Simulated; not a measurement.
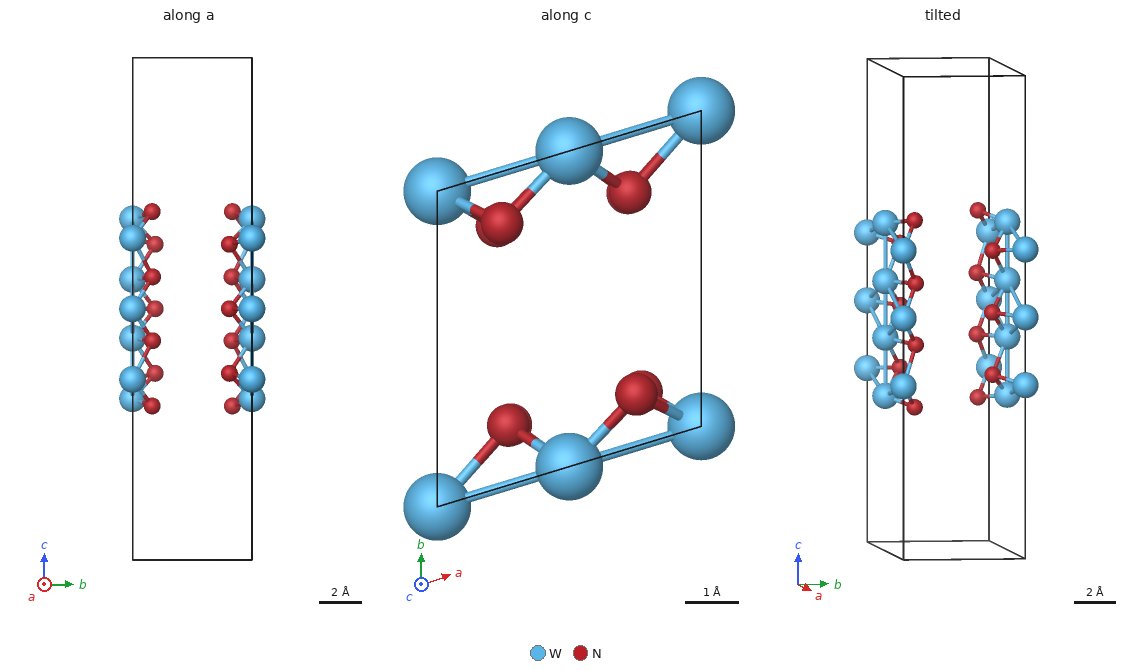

Ball-and-stick representation of a periodic structure, projected along the a axis, along the c axis and slightly off an axis. The lines enclose the simulation cell; boundary atoms appear with their images.

- The stoichiometry is WN2.
- There are 21 atoms in the cell: 7 W, 14 N.
- Counting contacts within bonding distance, the coordination numbers are W 7 to 10 (mean 8.6) and N 2 to 3 (mean 2.7). Some metal-metal contacts may not be counted.

The cell started as a structure based on an entry of the Crystallography Open Database, from which, or from its relaxed cell, a slab was cut. The atoms were relaxed in a fixed cell with DFT PBE, scalar-relativistic, plane waves, PAW.

Run time: the PBE relaxation behind this (21 atoms in its input) needed 10 min of wall time on 4 threads of Arm Neoverse V1, with a peak memory of 2.4 GiB. The host was shared, so the time is rough. The program was a development build.
